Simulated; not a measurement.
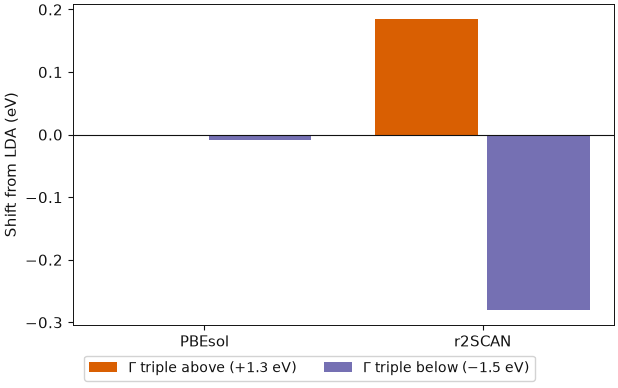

Levels near the Fermi level of Au3Ag, space group Pm-3m (No. 221), 4 atoms in the cell (cubic a = 4.122 Å), a metal, by three methods on one cell, as shifts from LDA. Each level is counted from the Fermi level of its run and named by k point, degeneracy (spin aside) and side; the legend gives its LDA energy. The cell is at −10 GPa in LDA.

### Which method departs most from LDA, and how?

r2SCAN: it moves Γ triple above by +0.19 eV and Γ triple below by −0.28 eV. At these levels the other method stays within 0.01 eV of LDA.

| method | Γ triple above (eV) | Γ triple below (eV) |
| --- | --- | --- |
| LDA | 1.31 | −1.47 |
| PBEsol | 1.31 | −1.48 |
| r2SCAN | 1.50 | −1.75 |

Settings. LDA: all-electron LAPW, 7×7×7 k mesh, Fermi-Dirac smearing of 0.05 eV. PBEsol: all-electron LAPW, 7×7×7 k mesh, Fermi-Dirac smearing of 0.05 eV. r2SCAN: all-electron LAPW, 7×7×7 k mesh, Fermi-Dirac smearing of 0.05 eV. No run carries moments or holds spin-orbit coupling.

Spin-orbit coupling is left out, which matters for Au. The cell comes from a database of computed structures, and whether it is the stable form of this composition wasn't checked. The Fermi levels are those of this mesh and smearing.

Wall-clock times with 4 atoms in the input: LDA band structure, 37 s; PBEsol band structure, 41 s; r2SCAN band structure, 46 s. They ran on 2 threads of Arm Neoverse V1. Launch command: `dft run input.yaml --threads 2 --pin off --max-ram 8192MiB --backend cpu --events-out ev --progress --plain --runs-dir out`. Each time covers all that its run computed. The hosts were shared with other jobs. The program was a development build.
